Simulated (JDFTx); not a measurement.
# HgS (F-43m) in JDFTx: equation of state

Aim: energy against volume of HgS in PBEsol, for its equilibrium volume and stiffness.

All numbers are computed with JDFTx 1.7.0 (patched build); they aren't measurements. Logs are shortened: lines on timing, memory, paths and dates and some standing lists are left out, and cuts for length are marked. The log counts tension as positive stress, the text compression.

## (1) The structure

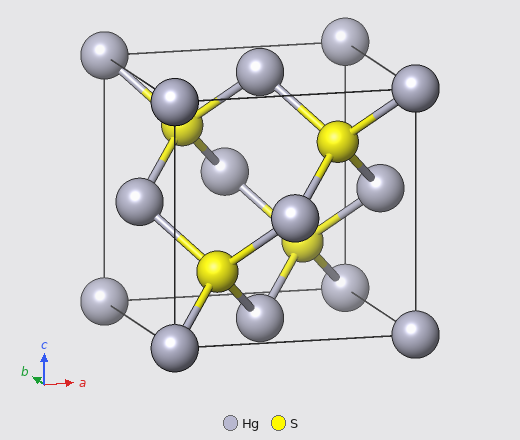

The structure, seen slightly off an axis (mercury light grey, sulfur yellow).

Measurements of this composition are mostly on another form, of space group No. 152.

## (2) Equation of state, PBEsol, 23.54 Å³/atom (volume scaled by 0.94)

File HgS.in:

```
lattice \
    0.0000000000     5.4161856504     5.4161856504 \
    5.4161856504     0.0000000000     5.4161856504 \
    5.4161856504     5.4161856504     0.0000000000
coords-type Lattice
ion Hg     0.0000000000     0.0000000000     0.0000000000 1
ion S      0.7500000000     0.7500000000     0.7500000000 1

ion-species pseudo/Hg.upf
ion-species pseudo/S.upf
elec-cutoff 33 264
elec-ex-corr gga-PBEsol
kpoint-folding 8 8 8
elec-smearing Fermi 0.0018374661
elec-n-bands 19
electronic-SCF nIterations 100 energyDiffThreshold 1e-09
electronic-minimize nIterations 30 energyDiffThreshold 1e-7
forces-output-coords Cartesian

dump-name run.$VAR
dump End Ecomponents EigStats BandEigs Kpoints Forces Stress ElecDensity Dtot KEdensity
```

Potentials or basis: PseudoDojo-SR-PBEsol-0.4.1-standard with smoothed tails.

The run is started by

```console
$ jdftx -c 1 -i HgS.in -o HgS.out
```

Output:

```text
*************** JDFTx 1.7.0 (patched build) ***************

Input parsed successfully to the following command list (including defaults):
[... the input with its defaults ...]

---------- Setting up symmetries ----------

Found 48 point-group symmetries of the bravais lattice
Found 24 space-group symmetries with basis
Applied RMS atom displacement 0 bohrs to make symmetries exact.

---------- Initializing the Grid ----------
R =
[            0      5.41619      5.41619  ]
[      5.41619            0      5.41619  ]
[      5.41619      5.41619            0  ]
unit cell volume = 317.768
G =
[  -0.580038   0.580038   0.580038  ]
[   0.580038  -0.580038   0.580038  ]
[   0.580038   0.580038  -0.580038  ]
Minimum fftbox size, Smin = [  60  60  60  ]
Chosen fftbox size, S = [  60  60  60  ]

---------- Initializing tighter grid for wavefunction operations ----------
R =
[            0      5.41619      5.41619  ]
[      5.41619            0      5.41619  ]
[      5.41619      5.41619            0  ]
unit cell volume = 317.768
G =
[  -0.580038   0.580038   0.580038  ]
[   0.580038  -0.580038   0.580038  ]
[   0.580038   0.580038  -0.580038  ]
Minimum fftbox size, Smin = [  40  40  40  ]
Chosen fftbox size, S = [  40  40  40  ]

---------- Exchange Correlation functional ----------
Initalized PBEsol GGA exchange.
Initalized PBEsol GGA correlation.

---------- Setting up pseudopotentials ----------
Width of ionic core gaussian charges (only for fluid interactions / plotting) set to 0

Reading pseudopotential file 'pseudo/Hg.upf':
  'Hg' pseudopotential, 'PBESOL' functional
  Generated using ONCVPSP code by D. R. Hamann
  20 valence electrons, 4 orbitals, 7 projectors, 1001 radial grid points, with lMax = 3
    5S    l: 0   occupation:  2.0   eigenvalue: -4.345523
    5P    l: 1   occupation:  6.0   eigenvalue: -2.445050
    5D    l: 2   occupation: 10.0   eigenvalue: -0.363070
    6S    l: 0   occupation:  2.0   eigenvalue: -0.252345
  Core radius for overlap checks: 1.57 bohrs.

Reading pseudopotential file 'pseudo/S.upf':
  'S' pseudopotential, 'PBESOL' functional
  Generated using ONCVPSP code by D. R. Hamann
  6 valence electrons, 2 orbitals, 6 projectors, 1001 radial grid points, with lMax = 2
    3S    l: 0   occupation:  2.0   eigenvalue: -0.631879
    3P    l: 1   occupation:  4.0   eigenvalue: -0.256451
  Core radius for overlap checks: 1.58 bohrs.

Initialized 2 species with 2 total atoms.

Folded 1 k-points by 8x8x8 to 512 k-points.

---------- Setting up k-points, bands, fillings ----------
Adding inversion symmetry to k-mesh for non-inversion-symmetric unit cell.
Reduced to 29 k-points under symmetry.
Computing the number of bands and number of electrons
Calculating initial fillings.
nElectrons:  26.000000   nBands: 19   nStates: 29

----- Setting up reduced wavefunction bases (one per k-point) -----
average nbasis = 2876.338 , ideal nbasis = 2877.236

---------- Setting up ewald sum ----------
Optimum gaussian width for ewald sums = 2.459938 bohr.
Real space sum over 1331 unit cells with max indices [  5  5  5  ]
Reciprocal space sum over 2197 terms with max indices [  6  6  6  ]

---------- Allocating electronic variables ----------
Initializing wave functions:  linear combination of atomic orbitals
Note: number of bands (19) exceeds available atomic orbitals (14)
Hg pseudo-atom occupations:   s ( 2 2 )  p ( 6 )  d ( 10 )
S pseudo-atom occupations:   s ( 2 )  p ( 4 )
	FillingsUpdate:  mu: +0.406586449  nElectrons: 26.000000
LCAOMinimize: Iter:   0  F: -166.3018310771315384  |grad|_K:  3.019e-03  alpha:  1.000e+00
	FillingsUpdate:  mu: +0.371456809  nElectrons: 26.000000
LCAOMinimize: Iter:   1  F: -166.3284690234047787  |grad|_K:  6.423e-05  alpha:  5.569e-01  linmin:  7.204e-02  cgtest: -2.232e-01
	FillingsUpdate:  mu: +0.370990806  nElectrons: 26.000000
LCAOMinimize: Iter:   2  F: -166.3284857536102095  |grad|_K:  1.646e-05  alpha:  8.183e-01  linmin:  3.150e-03  cgtest:  2.054e-01
	FillingsUpdate:  mu: +0.371189120  nElectrons: 26.000000
LCAOMinimize: Iter:   3  F: -166.3284865889338562  |grad|_K:  2.517e-06  alpha:  5.895e-01  linmin: -4.518e-05  cgtest:  7.318e-03
	FillingsUpdate:  mu: +0.371197345  nElectrons: 26.000000
LCAOMinimize: Iter:   4  F: -166.3284866165229516  |grad|_K:  2.622e-07  alpha:  8.318e-01  linmin: -6.507e-04  cgtest: -1.923e-04
LCAOMinimize: Converged (|Delta F|<1.000000e-06 for 2 iters).

-------- Electronic minimization -----------
Will mix electronic density at each iteration.
	FillingsUpdate:  mu: +0.371197345  nElectrons: 26.000000
	FillingsUpdate:  mu: +0.364325737  nElectrons: 26.000000
SCF: Cycle:  0   F: -166.409197105946248   dF: -8.071e-02   |Residual|: 1.029e-01   |deigs|: 1.185e-01
	FillingsUpdate:  mu: +0.348007724  nElectrons: 26.000000
SCF: Cycle:  1   F: -166.423335766078026   dF: -1.414e-02   |Residual|: 3.640e-02   |deigs|: 1.197e-02
	FillingsUpdate:  mu: +0.342388449  nElectrons: 26.000000
SCF: Cycle:  2   F: -166.424195465997713   dF: -8.597e-04   |Residual|: 9.499e-03   |deigs|: 3.479e-03
	FillingsUpdate:  mu: +0.342838232  nElectrons: 26.000000
SCF: Cycle:  3   F: -166.424214198174809   dF: -1.873e-05   |Residual|: 3.123e-03   |deigs|: 9.769e-04
	FillingsUpdate:  mu: +0.343175140  nElectrons: 26.000000
SCF: Cycle:  4   F: -166.424217016143302   dF: -2.818e-06   |Residual|: 5.290e-04   |deigs|: 4.885e-04
	FillingsUpdate:  mu: +0.343220903  nElectrons: 26.000000
SCF: Cycle:  5   F: -166.424217510006770   dF: -4.939e-07   |Residual|: 2.372e-04   |deigs|: 1.795e-04
	FillingsUpdate:  mu: +0.343250228  nElectrons: 26.000000
SCF: Cycle:  6   F: -166.424217670283241   dF: -1.603e-07   |Residual|: 6.265e-05   |deigs|: 1.144e-04
	FillingsUpdate:  mu: +0.343245868  nElectrons: 26.000000
SCF: Cycle:  7   F: -166.424217726225038   dF: -5.594e-08   |Residual|: 3.295e-05   |deigs|: 2.091e-04
	FillingsUpdate:  mu: +0.343248126  nElectrons: 26.000000
SCF: Cycle:  8   F: -166.424217747816556   dF: -2.159e-08   |Residual|: 1.551e-05   |deigs|: 1.078e-04
	FillingsUpdate:  mu: +0.343249148  nElectrons: 26.000000
SCF: Cycle:  9   F: -166.424217754954128   dF: -7.138e-09   |Residual|: 1.385e-05   |deigs|: 7.586e-05
	FillingsUpdate:  mu: +0.343248853  nElectrons: 26.000000
SCF: Cycle: 10   F: -166.424217757983968   dF: -3.030e-09   |Residual|: 2.576e-05   |deigs|: 1.583e-04
	FillingsUpdate:  mu: +0.343251170  nElectrons: 26.000000
SCF: Cycle: 11   F: -166.424217759537953   dF: -1.554e-09   |Residual|: 2.513e-06   |deigs|: 7.279e-05
	FillingsUpdate:  mu: +0.343250839  nElectrons: 26.000000
SCF: Cycle: 12   F: -166.424217760046020   dF: -5.081e-10   |Residual|: 4.019e-06   |deigs|: 4.529e-05
	FillingsUpdate:  mu: +0.343250950  nElectrons: 26.000000
SCF: Cycle: 13   F: -166.424217760351667   dF: -3.056e-10   |Residual|: 2.945e-06   |deigs|: 1.170e-04
SCF: Converged (|Delta E|<1.000000e-09 for 2 iters).

Setting wave functions to eigenvectors of Hamiltonian

# Stress tensor in Cartesian coordinates [Eh/a0^3]:
[ -0.000179816            0            0  ]
[            0 -0.000179816            0  ]
[            0            0 -0.000179816  ]

# Ionic positions in lattice coordinates:
ion Hg   0.000000000000000   0.000000000000000   0.000000000000000 1
ion S   0.750000000000000   0.750000000000000   0.750000000000000 1

# Forces in Cartesian coordinates:
force Hg  -0.000000000000000  -0.000000000000000   0.000000000000000 1
force S  -0.000000000000000  -0.000000000000000   0.000000000000000 1

# Energy components:
   Eewald =     -101.1534979861009163
       EH =       51.5657445593001427
     Eloc =     -156.4588468810015627
      Enl =        7.5030974716733603
      Exc =      -30.6161270695152048
 Exc_core =       11.1563099061804589
       KE =       51.5791229735551795
-------------------------------------
     Etot =     -166.4241970259085690
       TS =        0.0000207344431105
-------------------------------------
        F =     -166.4242177603516666

IonicMinimize: Iter:   0  F: -166.424217760351667  |grad|_K:  9.902e-36
IonicMinimize: Converged (|grad|_K<1.000000e-04).

#--- Lowdin population analysis ---
# oxidation-state Hg +1.146
# oxidation-state S -0.910

Dumping 'run.eigStats' ...
	eMin: -3.875838 at state 0 ( [ +0.000000 +0.000000 +0.000000 ] spin 0 )
	HOMO: +0.341388 at state 0 ( [ +0.000000 +0.000000 +0.000000 ] spin 0 )
	mu  : +0.343251
	LUMO: +0.369769 at state 1 ( [ +0.000000 +0.000000 +0.125000 ] spin 0 )
	eMax: +0.804150 at state 28 ( [ +0.250000 +0.500000 -0.250000 ] spin 0 )
	HOMO-LUMO gap: +0.028380
	Optical gap  : +0.034768 at state 1 ( [ +0.000000 +0.000000 +0.125000 ] spin 0 )
Done!
[note: the HOMO, LUMO and gaps printed at the end count levels as full or empty at half filling, so they show a gap where a level is partly filled]
[note: the Lowdin charges miss the electrons that lie outside the files' atomic orbitals]
```

Wall time 65 s (1 thread of AMD EPYC 7R43 (Zen 3), shared host); peak memory 0.13 GiB.

Results:

```yaml
Free_energy: -4528.6337 eV
Pressure: 5.3 GPa
Band_gap_on_the_k_mesh: none (metal or under the smearing width)
```

## (3) Equation of state, PBEsol, 24.05 Å³/atom (volume scaled by 0.96)

HgS.in, as its differences from that of step 2:

```diff
@@ -1,5 +1,5 @@
 lattice \
-    0.0000000000     5.4161856504     5.4161856504 \
-    5.4161856504     0.0000000000     5.4161856504 \
-    5.4161856504     5.4161856504     0.0000000000
+    0.0000000000     5.4543290596     5.4543290596 \
+    5.4543290596     0.0000000000     5.4543290596 \
+    5.4543290596     5.4543290596     0.0000000000
 coords-type Lattice
```

Potentials or basis: PseudoDojo-SR-PBEsol-0.4.1-standard with smoothed tails.

The run is started by

```console
$ jdftx -c 1 -i HgS.in -o HgS.out
```

It took 66 s on 1 thread of AMD EPYC 7R43 (Zen 3), shared host; peak memory 0.14 GiB.

It converged, with:

| Property | Result |
| --- | --- |
| Free energy | -4528.6614 eV |
| Pressure | 3.6 GPa |
| Band gap on the k mesh | none (metal or under the smearing width) |

## (4) Equation of state, PBEsol, 24.55 Å³/atom (volume scaled by 0.98)

HgS.in, as its differences from that of step 3:

```diff
@@ -1,5 +1,5 @@
 lattice \
-    0.0000000000     5.4543290596     5.4543290596 \
-    5.4543290596     0.0000000000     5.4543290596 \
-    5.4543290596     5.4543290596     0.0000000000
+    0.0000000000     5.4919463107     5.4919463107 \
+    5.4919463107     0.0000000000     5.4919463107 \
+    5.4919463107     5.4919463107     0.0000000000
 coords-type Lattice
```

The run is started by

```console
$ jdftx -c 1 -i HgS.in -o HgS.out
```

Wall time 1.9 min (1 thread of AMD EPYC 7R43 (Zen 3), shared host); peak memory 0.13 GiB.

The run converged. Its results:

| Quantity | Value |
| --- | --- |
| Free energy | -4528.6790 eV |
| Pressure | 2.1 GPa |
| Band gap on the k mesh | none (metal or under the smearing width) |

## (5) Equation of state, PBEsol, 25.05 Å³/atom

HgS.in, as its differences from that of step 4:

```diff
@@ -1,5 +1,5 @@
 lattice \
-    0.0000000000     5.4919463107     5.4919463107 \
-    5.4919463107     0.0000000000     5.4919463107 \
-    5.4919463107     5.4919463107     0.0000000000
+    0.0000000000     5.5290551817     5.5290551817 \
+    5.5290551817     0.0000000000     5.5290551817 \
+    5.5290551817     5.5290551817     0.0000000000
 coords-type Lattice
```

The run is started by

```console
$ jdftx -c 1 -i HgS.in -o HgS.out
```

It took 1.7 min on 1 thread of AMD EPYC 7R43 (Zen 3), shared host; peak memory 0.14 GiB.

Results (log left out):

```
Free energy            : -4528.6876 eV
Pressure               : 0.7 GPa
Band gap on the k mesh : none (metal or under the smearing width)
```

## (6) Equation of state, PBEsol, 25.55 Å³/atom (volume scaled by 1.02)

HgS.in, as its differences from that of step 5:

```diff
@@ -1,5 +1,5 @@
 lattice \
-    0.0000000000     5.5290551817     5.5290551817 \
-    5.5290551817     0.0000000000     5.5290551817 \
-    5.5290551817     5.5290551817     0.0000000000
+    0.0000000000     5.5656725084     5.5656725084 \
+    5.5656725084     0.0000000000     5.5656725084 \
+    5.5656725084     5.5656725084     0.0000000000
 coords-type Lattice
```

Potentials or basis: PseudoDojo-SR-PBEsol-0.4.1-standard with smoothed tails.

The run is started by

```console
$ jdftx -c 1 -i HgS.in -o HgS.out
```

Run time: 100 s. Hardware: 1 thread of AMD EPYC 7R43 (Zen 3), shared host; peak memory 0.14 GiB.

It converged, with:

* Free energy: -4528.6882 eV
* Pressure: -0.5 GPa
* Band gap on the k mesh: none (metal or under the smearing width)

## (7) Equation of state, PBEsol, 26.05 Å³/atom (volume scaled by 1.04)

HgS.in, as its differences from that of step 6:

```diff
@@ -1,5 +1,5 @@
 lattice \
-    0.0000000000     5.5656725084     5.5656725084 \
-    5.5656725084     0.0000000000     5.5656725084 \
-    5.5656725084     5.5656725084     0.0000000000
+    0.0000000000     5.6018142517     5.6018142517 \
+    5.6018142517     0.0000000000     5.6018142517 \
+    5.6018142517     5.6018142517     0.0000000000
 coords-type Lattice
```

The run is started by

```console
$ jdftx -c 1 -i HgS.in -o HgS.out
```

It took 99 s on 1 thread of AMD EPYC 7R43 (Zen 3), shared host; peak memory 0.14 GiB.

Results (log left out):

```yaml
Free_energy: -4528.6817 eV
Pressure: -1.6 GPa
Band_gap_on_the_k_mesh: none (metal or under the smearing width)
```

## (8) Equation of state, PBEsol, 26.55 Å³/atom (volume scaled by 1.06)

HgS.in, as its differences from that of step 7:

```diff
@@ -1,5 +1,5 @@
 lattice \
-    0.0000000000     5.6018142517     5.6018142517 \
-    5.6018142517     0.0000000000     5.6018142517 \
-    5.6018142517     5.6018142517     0.0000000000
+    0.0000000000     5.6374955592     5.6374955592 \
+    5.6374955592     0.0000000000     5.6374955592 \
+    5.6374955592     5.6374955592     0.0000000000
 coords-type Lattice
```

The run is started by

```console
$ jdftx -c 1 -i HgS.in -o HgS.out
```

It took 95 s on 1 thread of AMD EPYC 7R43 (Zen 3), shared host; peak memory 0.15 GiB.

The run converged. Its results:

```
Free energy            : -4528.6688 eV
Pressure               : -2.5 GPa
Band gap on the k mesh : none (metal or under the smearing width)
```

## (9) Equation of state, PBEsol

Potentials or basis: PseudoDojo-SR-PBEsol-0.4.1-standard with smoothed tails.

This step only gathers the single runs of the series.

What came out:

- Equilibrium volume: 25.34 Å³/atom
- Bulk modulus: 60 GPa
- Pressure derivative of the bulk modulus: 4.9

Energy against volume, from the lowest point:
```tsv
volume (Å³/atom)	energy (meV/atom)
23.544	27.27
24.045	13.41
24.546	4.61
25.047	0.30
25.548	0.00
26.049	3.26
26.550	9.68
```

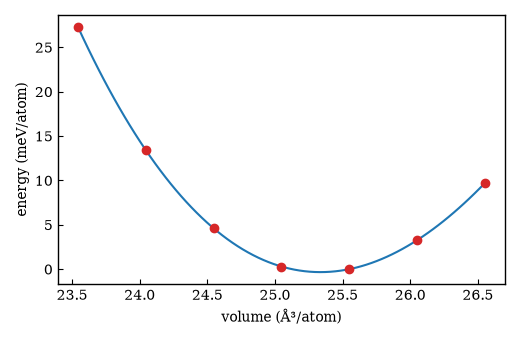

The points and the Birch-Murnaghan fit.

Spin-orbit coupling is left out, which matters for the levels of Hg. Zero-point motion and thermal expansion aren't in these numbers.
